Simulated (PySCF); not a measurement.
# Energy of Al along an even scaling of the cell

System: Al (Fm-3m, 1 atom in the cell).
Method: Kohn-Sham DFT of a periodic cell in Gaussian orbitals, PBEsol, DZVP-MOLOPT-SR/GTH-PBE, no spin polarisation (PySCF 2.14.0).

The 7 runs differ only in the geometry, by an even scaling of the cell at fixed fractional positions. The structure derives from an entry of the Crystallography Open Database.

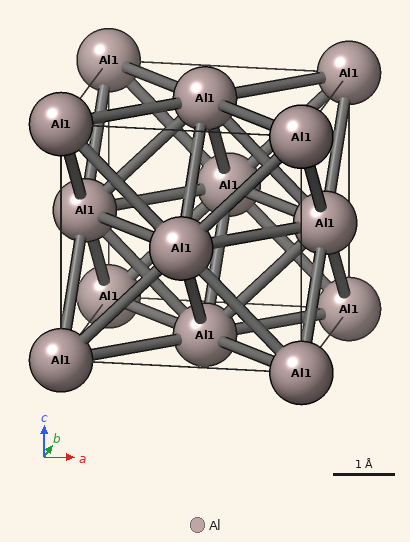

Figure 1. The structure of run 4 (ball-and-stick view of the cell 4 times as large as that of the calculation, set on its symmetry axes, seen slightly off an axis; atoms are numbered from 1 in the order of the input). An atom can appear more than once, as a periodic image.

## Input of run 4
```python
import json
import numpy as np
from pyscf.pbc import gto, scf, dft, df
from pyscf.pbc.tools import pyscf_ase
import spglib
from ase import Atoms
from ase.io import read

conv = read('Al.cif')
a, x, z = spglib.find_primitive((conv.cell[:], conv.get_scaled_positions(), conv.numbers), symprec=1e-4)
atoms = Atoms(z, cell=a, scaled_positions=x, pbc=True)
cell = pyscf_ase.cell_from_ase(atoms)
cell.basis = 'DZVP-MOLOPT-SR-GTH-q3'
cell.pseudo = 'GTH-PBE-q3'
cell.ke_cutoff = 50  # hartree
cell.exp_to_discard = 0.02
cell.precision = 1e-08
cell.max_memory = 5880  # MB
cell.verbose = 4
cell.build()

res = {}
kpts = cell.make_kpts([8, 8, 8])
mf = dft.KRKS(cell, kpts, xc='pbesol')
mf = mf.multigrid_numint()
mf = mf.smearing(sigma=0.00183747, method='fermi')  # hartree
mf.conv_tol = 1e-07
mf.max_cycle = 60

atoms.calc = pyscf_ase.PySCF(method=mf)
print('ASE energy = %.8f eV' % atoms.get_potential_energy())
mf = atoms.calc.method_scan
res.update(converged=bool(mf.converged), e_tot=mf.e_tot, nelec=cell.nelectron, nao=cell.nao, mesh=list(map(int, cell.mesh)), a=cell.lattice_vectors().tolist(), coords=cell.atom_coords().tolist(),
           mo_energy=[np.real(x).tolist() for x in mf.mo_energy], mo_occ=[np.real(x).tolist() for x in mf.mo_occ])
res.update(e_free=mf.e_free, e_zero=mf.e_zero)
res.update(kpts=cell.get_scaled_kpts(kpts).tolist())
res['parts'] = {k: float(np.real(v)) for k, v in mf.scf_summary.items() if np.isscalar(v)}
json.dump(res, open('results.json', 'w'))
if not mf.converged:
    raise SystemExit('SCF not converged')

print('levels (eV)')
for i, kp in enumerate(res['kpts'][:40]):
    print('k %7.4f %7.4f %7.4f  ' % tuple(kp), ' '.join('%.3f' % (x * 27.211386) for x in res['mo_energy'][i][:7]))

# Mulliken populations
dm, s = np.asarray(mf.make_rdm1()), np.asarray(mf.get_ovlp())
sites = cell.aoslice_by_atom()[:, 2:]
tot = np.einsum('kij,kji->i', dm, s).real / len(kpts)
res['mulliken'] = [cell.atom_charge(i) - tot[a0:a1].sum() for i, (a0, a1) in enumerate(sites)]
print('Mulliken charges', np.round(res['mulliken'], 5))
res['done'] = True
json.dump(res, open('results.json', 'w'))
```

## File Al.cif of run 4
```
data_Al
_cell_length_a 4.04961000
_cell_length_b 4.04961000
_cell_length_c 4.04961000
_cell_angle_alpha 90.00000000
_cell_angle_beta 90.00000000
_cell_angle_gamma 90.00000000
_space_group_name_H-M_alt 'Fm-3m'
_space_group_name_Hall '-F 4 2 3'
_space_group_IT_number 225
loop_
_space_group_symop_operation_xyz
'x,y,z'
'-x,-y,-z'
'-y,x,z'
'y,-x,-z'
'-x,-y,z'
'x,y,-z'
'y,-x,z'
'-y,x,-z'
'x,-y,-z'
'-x,y,z'
'-y,-x,-z'
'y,x,z'
'-x,y,-z'
'x,-y,z'
'y,x,-z'
'-y,-x,z'
'z,x,y'
'-z,-x,-y'
'z,-y,x'
'-z,y,-x'
'z,-x,-y'
'-z,x,y'
'z,y,-x'
'-z,-y,x'
'-z,x,-y'
'z,-x,y'
'-z,-y,-x'
'z,y,x'
'-z,-x,y'
'z,x,-y'
'-z,y,x'
'z,-y,-x'
'y,z,x'
'-y,-z,-x'
'x,z,-y'
'-x,-z,y'
'-y,z,-x'
'y,-z,x'
'-x,z,y'
'x,-z,-y'
'-y,-z,x'
'y,z,-x'
'-x,-z,-y'
'x,z,y'
'y,-z,-x'
'-y,z,x'
'x,-z,y'
'-x,z,-y'
'x,y+1/2,z+1/2'
'-x,-y+1/2,-z+1/2'
'-y,x+1/2,z+1/2'
'y,-x+1/2,-z+1/2'
'-x,-y+1/2,z+1/2'
'x,y+1/2,-z+1/2'
'y,-x+1/2,z+1/2'
'-y,x+1/2,-z+1/2'
'x,-y+1/2,-z+1/2'
'-x,y+1/2,z+1/2'
'-y,-x+1/2,-z+1/2'
'y,x+1/2,z+1/2'
'-x,y+1/2,-z+1/2'
'x,-y+1/2,z+1/2'
'y,x+1/2,-z+1/2'
'-y,-x+1/2,z+1/2'
'z,x+1/2,y+1/2'
'-z,-x+1/2,-y+1/2'
'z,-y+1/2,x+1/2'
'-z,y+1/2,-x+1/2'
'z,-x+1/2,-y+1/2'
'-z,x+1/2,y+1/2'
'z,y+1/2,-x+1/2'
'-z,-y+1/2,x+1/2'
'-z,x+1/2,-y+1/2'
'z,-x+1/2,y+1/2'
'-z,-y+1/2,-x+1/2'
'z,y+1/2,x+1/2'
'-z,-x+1/2,y+1/2'
'z,x+1/2,-y+1/2'
'-z,y+1/2,x+1/2'
'z,-y+1/2,-x+1/2'
'y,z+1/2,x+1/2'
'-y,-z+1/2,-x+1/2'
'x,z+1/2,-y+1/2'
'-x,-z+1/2,y+1/2'
'-y,z+1/2,-x+1/2'
'y,-z+1/2,x+1/2'
'-x,z+1/2,y+1/2'
'x,-z+1/2,-y+1/2'
'-y,-z+1/2,x+1/2'
'y,z+1/2,-x+1/2'
'-x,-z+1/2,-y+1/2'
'x,z+1/2,y+1/2'
'y,-z+1/2,-x+1/2'
'-y,z+1/2,x+1/2'
'x,-z+1/2,y+1/2'
'-x,z+1/2,-y+1/2'
'x+1/2,y,z+1/2'
'-x+1/2,-y,-z+1/2'
'-y+1/2,x,z+1/2'
'y+1/2,-x,-z+1/2'
'-x+1/2,-y,z+1/2'
'x+1/2,y,-z+1/2'
'y+1/2,-x,z+1/2'
'-y+1/2,x,-z+1/2'
'x+1/2,-y,-z+1/2'
'-x+1/2,y,z+1/2'
'-y+1/2,-x,-z+1/2'
'y+1/2,x,z+1/2'
'-x+1/2,y,-z+1/2'
'x+1/2,-y,z+1/2'
'y+1/2,x,-z+1/2'
'-y+1/2,-x,z+1/2'
'z+1/2,x,y+1/2'
'-z+1/2,-x,-y+1/2'
'z+1/2,-y,x+1/2'
'-z+1/2,y,-x+1/2'
'z+1/2,-x,-y+1/2'
'-z+1/2,x,y+1/2'
'z+1/2,y,-x+1/2'
'-z+1/2,-y,x+1/2'
'-z+1/2,x,-y+1/2'
'z+1/2,-x,y+1/2'
'-z+1/2,-y,-x+1/2'
'z+1/2,y,x+1/2'
'-z+1/2,-x,y+1/2'
'z+1/2,x,-y+1/2'
'-z+1/2,y,x+1/2'
'z+1/2,-y,-x+1/2'
'y+1/2,z,x+1/2'
'-y+1/2,-z,-x+1/2'
'x+1/2,z,-y+1/2'
'-x+1/2,-z,y+1/2'
'-y+1/2,z,-x+1/2'
'y+1/2,-z,x+1/2'
'-x+1/2,z,y+1/2'
'x+1/2,-z,-y+1/2'
'-y+1/2,-z,x+1/2'
'y+1/2,z,-x+1/2'
'-x+1/2,-z,-y+1/2'
'x+1/2,z,y+1/2'
'y+1/2,-z,-x+1/2'
'-y+1/2,z,x+1/2'
'x+1/2,-z,y+1/2'
'-x+1/2,z,-y+1/2'
'x+1/2,y+1/2,z'
'-x+1/2,-y+1/2,-z'
'-y+1/2,x+1/2,z'
'y+1/2,-x+1/2,-z'
'-x+1/2,-y+1/2,z'
'x+1/2,y+1/2,-z'
'y+1/2,-x+1/2,z'
'-y+1/2,x+1/2,-z'
'x+1/2,-y+1/2,-z'
'-x+1/2,y+1/2,z'
'-y+1/2,-x+1/2,-z'
'y+1/2,x+1/2,z'
'-x+1/2,y+1/2,-z'
'x+1/2,-y+1/2,z'
'y+1/2,x+1/2,-z'
'-y+1/2,-x+1/2,z'
'z+1/2,x+1/2,y'
'-z+1/2,-x+1/2,-y'
'z+1/2,-y+1/2,x'
'-z+1/2,y+1/2,-x'
'z+1/2,-x+1/2,-y'
'-z+1/2,x+1/2,y'
'z+1/2,y+1/2,-x'
'-z+1/2,-y+1/2,x'
'-z+1/2,x+1/2,-y'
'z+1/2,-x+1/2,y'
'-z+1/2,-y+1/2,-x'
'z+1/2,y+1/2,x'
'-z+1/2,-x+1/2,y'
'z+1/2,x+1/2,-y'
'-z+1/2,y+1/2,x'
'z+1/2,-y+1/2,-x'
'y+1/2,z+1/2,x'
'-y+1/2,-z+1/2,-x'
'x+1/2,z+1/2,-y'
'-x+1/2,-z+1/2,y'
'-y+1/2,z+1/2,-x'
'y+1/2,-z+1/2,x'
'-x+1/2,z+1/2,y'
'x+1/2,-z+1/2,-y'
'-y+1/2,-z+1/2,x'
'y+1/2,z+1/2,-x'
'-x+1/2,-z+1/2,-y'
'x+1/2,z+1/2,y'
'y+1/2,-z+1/2,-x'
'-y+1/2,z+1/2,x'
'x+1/2,-z+1/2,y'
'-x+1/2,z+1/2,-y'
loop_
_atom_site_label
_atom_site_type_symbol
_atom_site_symmetry_multiplicity
_atom_site_Wyckoff_symbol
_atom_site_fract_x
_atom_site_fract_y
_atom_site_fract_z
_atom_site_occupancy
Al1 Al 4 a 0.0000000000 0.0000000000 0.0000000000 1
```

Command:
```bash
OMP_NUM_THREADS=4 python -u run.py > log
```

Lattice vectors (Å) and fractional positions of run 4:
```
   0.000000    2.024805    2.024805
   2.024805    0.000000    2.024805
   2.024805    2.024805    0.000000
Al  0.000000  0.000000  0.000000
```

Run 2 has the same physical settings and fractional positions; its lattice vectors (Å) are:
```
   0.000000    1.997439    1.997439
   1.997439    0.000000    1.997439
   1.997439    1.997439    0.000000
```

## Results, with one run withheld

```csv
run,volume per atom (Å³),"free energy per atom, from the lowest run given (meV)"
1,15.607,11.42
2,15.939,?
3,16.271,0.09
4,16.603,0.00
5,16.935,3.15
6,17.267,9.23
7,17.599,17.95
```

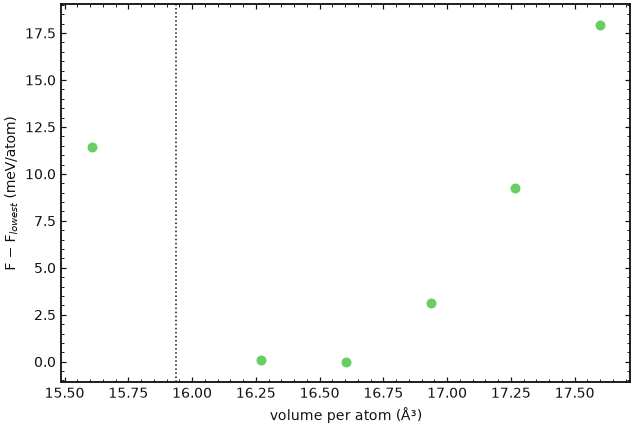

Figure 2. Free energy per atom of the runs given; the dotted line marks run 2.

Estimate the energy of run 2 from the others.

A cubic polynomial in V^(−2/3) (the Birch–Murnaghan form), fitted to the 6 runs given, misses them by under 0.01 meV per atom. With x = V^(−2/3) − 0.15311 Å⁻², it reads F = 0.53679 − 1200.2 x + 3.9194e+05 x² + 69667 x³ (meV per atom). At run 2 it gives 3.77 meV per atom, and the run itself gives 3.77. The fit has its minimum at 16.444 Å³ per atom, where V d²F/dV² gives 81.2 GPa: the bulk modulus at this level, since symmetry fixes the shape and the positions.

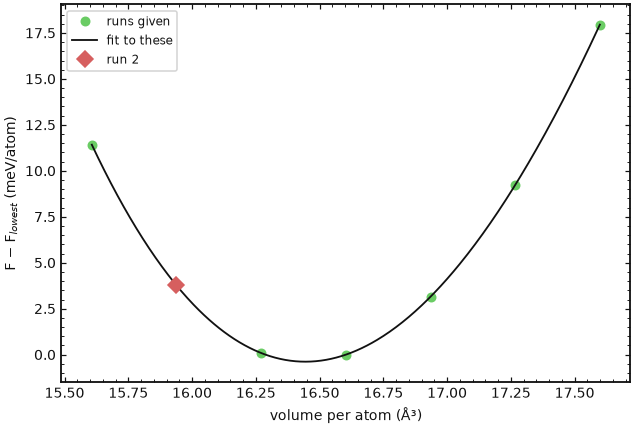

Figure 3. The fit and the withheld run.

## Output, shortened to warnings, some set-up lines, iterations and results (run 2)
```
[...]
cycle= 1 E= -2.06957527860552  delta_E= 0.0193  |g|= 0.226  |ddm|= 44.6
cycle= 2 E= -2.06960381002321  delta_E= -2.85e-05  |g|= 0.00775  |ddm|= 3.06
cycle= 3 E= -2.069604345786  delta_E= -5.36e-07  |g|= 0.000203  |ddm|= 0.114
cycle= 4 E= -2.06960433549203  delta_E= 1.03e-08  |g|= 1.45e-06  |ddm|= 0.00267
    sigma = 0.00183747  Optimized mu = 0.308669718058  entropy = 0.0807338088825
nelec by numeric integration = 3.000000000000019
    Total E(T) = -2.06960433563277  Free energy = -2.06975268158458  E0 = -2.06967850860868
Extra cycle  E= -2.06960433563277  delta_E= -1.41e-10  |g|= 8.58e-08  |ddm|= 2.68e-05
converged SCF energy = -2.06960433563277
ASE energy = -56.31680249 eV
levels (eV)
k  0.0000  0.0000  0.0000   -3.006 21.477 21.477 21.477 23.546 23.546 23.546
k -0.0000 -0.0000  0.1250   -2.581 17.178 20.590 20.590 24.849 24.849 25.586
k -0.0000 -0.0000  0.2500   -1.303 11.947 19.821 19.821 24.014 24.014 26.093
k  0.0000  0.0000  0.3750   0.818 7.477 19.758 19.758 21.981 21.981 25.760
k -0.0000 -0.0000  0.5000   3.595 3.921 20.437 20.437 20.517 20.517 25.555
k -0.0000 -0.0000  0.6250   0.818 7.477 19.758 19.758 21.981 21.981 25.760
k  0.0000  0.0000  0.7500   -1.303 11.947 19.821 19.821 24.014 24.014 26.093
k  0.0000  0.0000  0.8750   -2.581 17.178 20.590 20.590 24.849 24.849 25.586
k  0.0000  0.1250 -0.0000   -2.581 17.178 20.590 20.590 24.849 24.849 25.586
k  0.0000  0.1250  0.1250   -2.441 18.707 18.707 19.739 22.474 24.972 26.990
k -0.0000  0.1250  0.2500   -1.448 13.925 17.597 19.906 21.040 24.491 27.399
k -0.0000  0.1250  0.3750   0.394 9.229 17.240 18.347 19.870 25.698 26.741
k  0.0000  0.1250  0.5000   3.048 5.290 16.450 17.649 20.385 24.134 27.454
k -0.0000  0.1250  0.6250   2.079 6.513 15.448 18.870 21.762 23.204 27.465
k -0.0000  0.1250  0.7500   -0.311 10.684 15.323 20.881 23.044 23.801 27.376
k  0.0000  0.1250  0.8750   -1.872 15.170 16.445 22.834 23.056 25.593 25.719
k  0.0000  0.2500 -0.0000   -1.303 11.947 19.821 19.821 24.014 24.014 26.093
k  0.0000  0.2500  0.1250   -1.448 13.925 17.597 19.906 21.040 24.491 27.399
k  0.0000  0.2500  0.2500   -0.742 16.214 16.214 16.667 17.423 21.559 30.870
k -0.0000  0.2500  0.3750   0.815 11.704 14.335 15.598 17.742 22.476 29.839
k -0.0000  0.2500  0.5000   3.185 7.586 12.217 15.732 18.248 25.824 28.358
k  0.0000  0.2500  0.6250   4.154 6.338 11.027 16.632 19.485 27.283 29.113
k -0.0000  0.2500  0.7500   1.522 9.625 11.269 18.347 21.551 26.933 26.946
k -0.0000  0.2500  0.8750   -0.311 10.684 15.323 20.881 23.044 23.801 27.376
k -0.0000  0.3750  0.0000   0.818 7.477 19.758 19.758 21.981 21.981 25.760
k  0.0000  0.3750  0.1250   0.394 9.229 17.240 18.347 19.870 25.698 26.741
k  0.0000  0.3750  0.2500   0.815 11.704 14.335 15.598 17.742 22.476 29.839
k  0.0000  0.3750  0.3750   2.074 11.109 14.547 14.731 14.731 19.818 33.224
k -0.0000  0.3750  0.5000   4.122 8.760 10.646 14.611 16.391 21.352 32.563
k -0.0000  0.3750  0.6250   6.413 6.918 8.039 15.236 17.567 25.423 30.942
[...]
```

Timing: 7 timed runs behind this took 28 to 36 s of wall time each (median 30 s), on 4 threads of Arm Neoverse V1. The hosts were shared, so the times are rough.
